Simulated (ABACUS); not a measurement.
**ZrRh: 7 runs along one coordinate**

System: ZrRh (Pm-3m, 2 atoms in the cell).
Method: Kohn-Sham DFT of a periodic cell, PBE, PseudoDojo NC SR 0.4.1 PBE standard, no spin polarisation (ABACUS 3.10.1).

The 7 runs differ only in the geometry, by an even scaling of the cell at fixed fractional positions. The structure derives from a Materials Project entry.

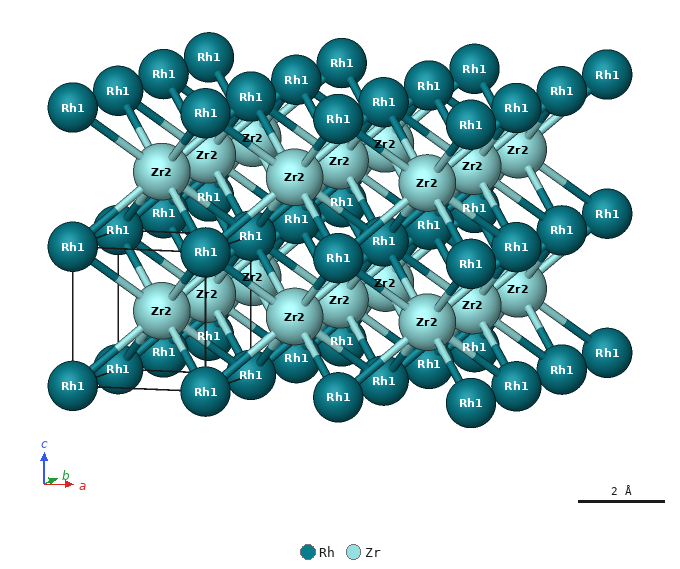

Figure 1. The structure of run 4 (ball-and-stick view of the cell of the calculation, repeated 3 × 3 × 2, seen slightly off an axis; atoms are numbered from 1 in the order of the input).

**Input file of run 4**
```
INPUT_PARAMETERS
suffix              ZrRh
calculation         scf
basis_type          pw
pseudo_dir          ./
symmetry            1
dft_functional      pbe
ecutwfc             89
pseudo_rcut         10
nspin               1
nbands              19
ks_solver           dav
smearing_method     fd
smearing_sigma      0.00367493
scf_thr             1e-08
scf_nmax            100
mixing_type         broyden
mixing_beta         0.7
cal_force           1
cal_stress          1
kpar                4
```

**File STRU of run 4**
```
ATOMIC_SPECIES
Rh 102.9055 Rh.upf
Zr 91.2240 Zr.upf

LATTICE_CONSTANT
1.8897261246

LATTICE_VECTORS
3.2827227300 0.0000000000 0.0000000000
0.0000000000 3.2827227300 0.0000000000
0.0000000000 0.0000000000 3.2827227300

ATOMIC_POSITIONS
Direct

Rh
0.0
1
0.0000000000 0.0000000000 0.0000000000 1 1 1

Zr
0.0
1
0.5000000000 0.5000000000 0.5000000000 1 1 1
```

**File KPT of run 4**
```
K_POINTS
0
Gamma
8 8 8 0 0 0
```

Command:
```bash
OMP_NUM_THREADS=1 mpirun -np 4 abacus > log
```

Lattice vectors (Å) and fractional positions of run 4:
```
   3.282723    0.000000    0.000000
   0.000000    3.282723    0.000000
   0.000000    0.000000    3.282723
Rh  0.000000  0.000000  0.000000
Zr  0.500000  0.500000  0.500000
```

Run 6 differs from it as follows:
```diff
-3.2827227300 0.0000000000 0.0000000000
-0.0000000000 3.2827227300 0.0000000000
-0.0000000000 0.0000000000 3.2827227300
+3.3259214040 0.0000000000 0.0000000000
+0.0000000000 3.3259214040 0.0000000000
+0.0000000000 0.0000000000 3.3259214040
```

**Results, with one run withheld**

```csv
run,volume per atom (Å³),"free energy per atom, from the lowest run given (meV)",pressure (GPa)
1,16.626,51.61,14.14
2,16.980,25.39,9.63
3,17.334,8.64,5.55
4,17.688,0.46,1.86
5,18.042,0.00,−1.46
6,18.395,?,?
7,18.749,19.23,−7.14
```

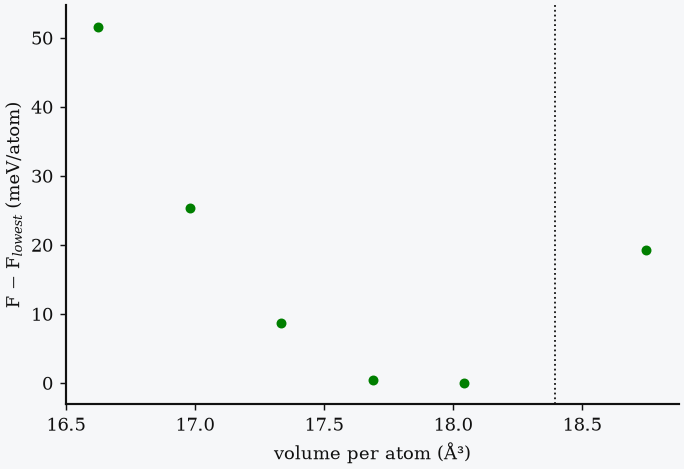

Figure 2. Free energy per atom of the runs given; the dotted line marks run 6.

Fit the runs given and predict run 6.

A cubic polynomial in V^(−2/3) (the Birch–Murnaghan form), fitted to the 6 runs given, misses them by at most 0.01 meV per atom. With x = V^(−2/3) − 0.14809 Å⁻², it reads F = 2.7452 + 3674.7 x + 9.8127e+05 x² + 6.2531e+05 x³ (meV per atom). At run 6 it gives 6.47 meV per atom, and the run itself gives 6.49. The slope of the fit gives a pressure −dF/dV of −4.40 GPa there, and the run prints −4.45 GPa. The fit has its minimum at 17.886 Å³ per atom, where V d²F/dV² gives 166 GPa: the bulk modulus at this level, since symmetry fixes the shape and the positions.

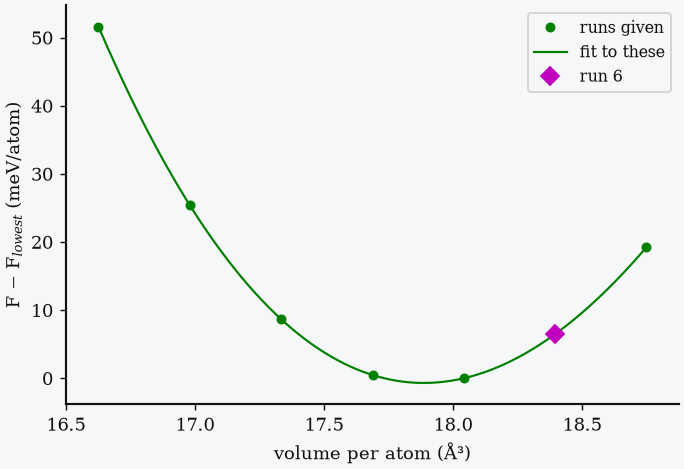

Figure 3. The fit and the withheld run.

**Some lines of the output (run 6)**
```
[...]
                             Volume (A^3) = 36.7905
 E_Fermi        1.3416084397         18.2535192654
 E_Fermi        1.2773206556         17.3788390897
 E_Fermi        1.3007421622         17.6975050348
 E_Fermi        1.2994716198         17.6802184181
 E_Fermi        1.2987026871         17.6697565527
 E_Fermi        1.2987124277         17.6698890798
 E_Fermi        1.2987520994         17.6704288419
 E_KS(sigma->0) -335.9317869107      -4570.5864413074
 E_Fermi        1.2987484520         17.6703792152
 final etot is -4570.5908605 eV
 EFERMI = 17.670379215 eV
 TOTAL-PRESSURE: -44.460636 KBAR
 !FINAL_ETOT_IS -4570.5908605202585022 eV
```

Timing: 7 timed runs behind this (PBE equation of state; inputs of 2 atoms) took 6 to 7.4 s of wall time each (median 6.3 s), on 4 MPI ranks of Intel Xeon 6975P-C (Granite Rapids). The hosts were shared with other jobs.
